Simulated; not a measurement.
```xyz
8
Lattice="5.9071 0.0000 0.0000 0.0000 5.9071 0.0000 0.0000 0.0000 5.9071" Properties=species:S:1:pos:R:3 pbc="T T T"
In    2.9536    0.0000    2.9536
In    2.9536    2.9536    0.0000
In    0.0000    2.9536    2.9536
In    0.0000    0.0000    0.0000
P     1.4768    1.4768    4.4304
P     1.4768    4.4304    1.4768
P     4.4304    4.4304    4.4304
P     4.4304    1.4768    1.4768
```

Space group F-43m.

Method: DFT r2SCAN, scalar-relativistic, plane waves, PAW.

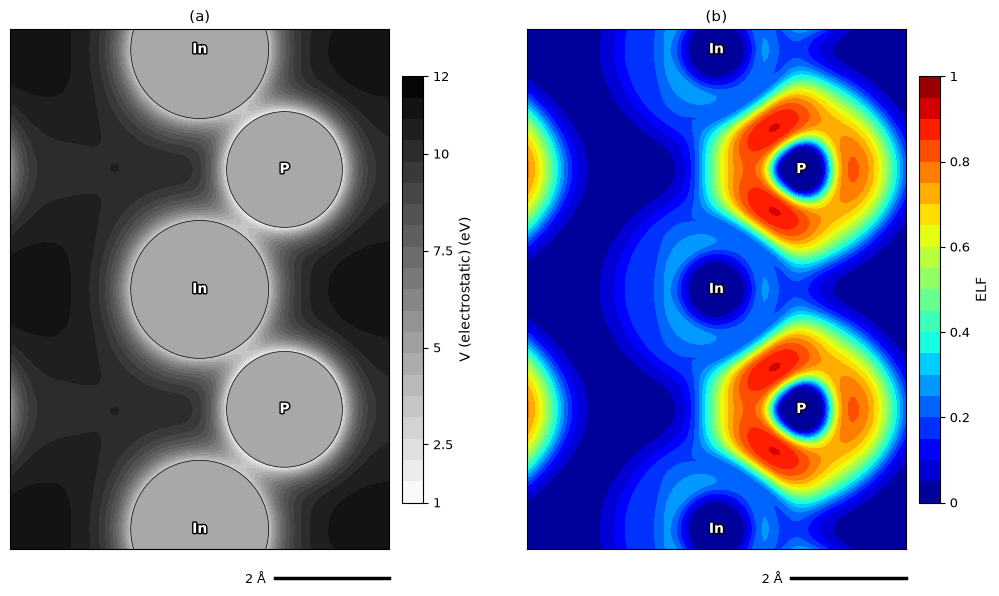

InP. (a) electrostatic potential energy of an electron; (b) ELF on the (101) plane of the conventional cell. Grey discs cover the atomic cores in the potential map.

### Read the bonding off the picture.

The plane passes through In and P nuclei. In–P (2.56 Å): the ELF peaks at about 0.90 in the valence shell of P, 0.9 Å from its nucleus, and is about 0.55 at the midpoint. Outside the cores the potential energy rises away from the atoms and is highest about 2.4 Å from the nearest atoms; its zero is arbitrary.

Time and hardware: the r2SCAN single point behind this (4 atoms in its input) needed 29 s on 2 threads of Intel Xeon at 2.5 GHz (Skylake/Cascade Lake), with a peak memory of 0.58 GiB. The host was shared, and the program was a development build.
